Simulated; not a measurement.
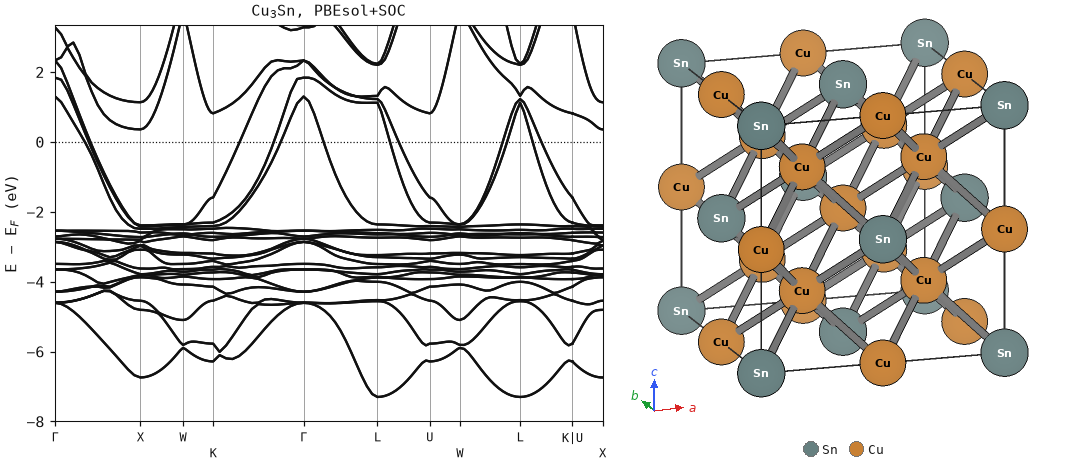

Band structure, beside the structure. Energies are counted from the Fermi level.

System: Cu₃Sn, space group Fm-3m (No. 225), 4 atoms in the primitive cell; cubic a = 6.166 Å.

Level of theory: PBEsol, built-in PAW, spin-orbit coupling, no magnetisation, 8×8×8 k mesh, 420 eV cutoff, Fermi-Dirac smearing of 0.05 eV.

Metal, semiconductor or insulator?

Answer. A metal: 6 spinor bands cross the Fermi level along this path (the two partners of a degenerate pair count as two).

Which levels at K lie nearest to the Fermi level?

Answer. At K the nearest levels lie 1.59 eV below and 0.82 eV above the Fermi level.

On which lines of the path do bands cross the Fermi level?

Answer. Bands cross the Fermi level on Γ–X, K–Γ, Γ–L, L–U, W–L and L–K, and not on X–W, W–K, U–W and U–X.

The PAW data sets were made with another functional. The cell is at −6 GPa in this functional. The cell comes from a database of computed structures, and whether it is the stable form of this composition wasn't checked.

Run time: the PBEsol band structure with spin-orbit coupling behind this (4 atoms in its input) needed 74 s (wall time) on 2 threads of Arm Neoverse V2, with a peak memory of 0.92 GiB. The host was shared with other jobs. The program was a development build.
